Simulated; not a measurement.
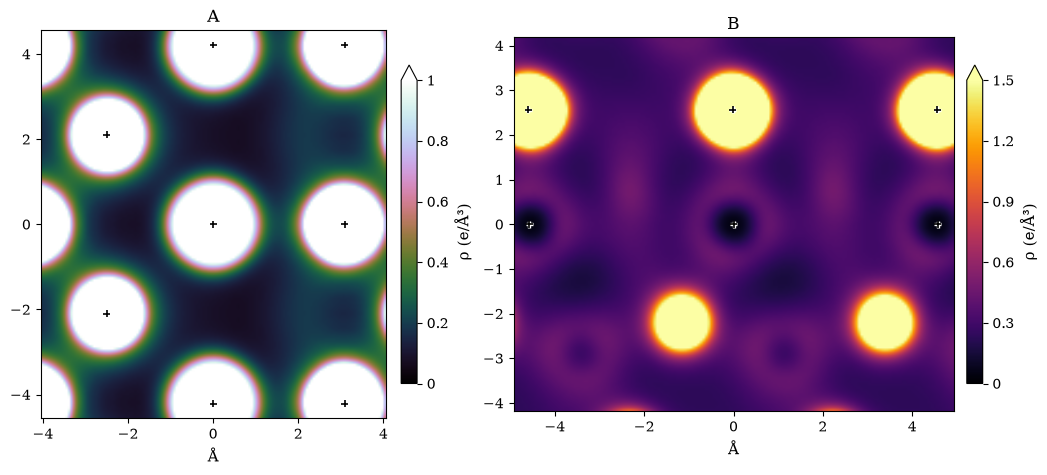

The valence charge density (pseudo) of 2 systems, each on a plane through atoms (crosses mark nuclei in the plane).

These are results of DFT PBEsol, scalar-relativistic, plane waves, PAW, not measurements.

System 1: LaSnRh, the (100) plane of the conventional cell. Space group P-62m; a cell that goes back to a database of computed crystals (as listed there, or changed since), not necessarily the ambient phase; computed without spin polarisation.

```
CELL_PARAMETERS angstrom
7.41114 0.00000 0.00000
-3.70557 6.41824 0.00000
0.00000 0.00000 4.21257
ATOMIC_POSITIONS crystal
La 0.00000 0.58276 0.00000
La 0.41724 0.41724 0.00000
La 0.58276 0.00000 0.00000
Sn 0.75437 0.75437 0.50000
Sn 0.00000 0.24563 0.50000
Sn 0.24563 0.00000 0.50000
Rh 0.33333 0.66667 0.50000
Rh 0.66667 0.33333 0.50000
Rh 0.00000 0.00000 0.00000
```

System 2: Si2Mo, the (101) plane of the conventional cell. Space group P6₂22; a cell that goes back to a database of computed crystals (as listed there, or changed since), not necessarily the ambient phase; computed without spin polarisation.

**Match each panel to its system.**

Panel A is system 1, LaSnRh: the plane holds La, Sn and Rh. La–Rh (3.09 Å): the density is about 0.23 e/Å³ at the midpoint. Panel B is system 2, Si2Mo: the plane holds Si and Mo. Si–Mo (2.56 Å): ρ at the midpoint is about 0.43 e/Å³.

Timing: of two timed runs behind this (PBEsol cell relaxation; inputs of 9 atoms), the shorter took 67 s of wall time and the longer 2.4 min, on 2 to 4 threads of Arm Neoverse V1 or Arm Neoverse V2. Launch command of the longer: `dft run input.yaml --threads 4 --pin off --max-ram 10240MiB --backend cpu --events-out ev --progress --plain --runs-dir out`. The hosts were shared, and the program was a development build.
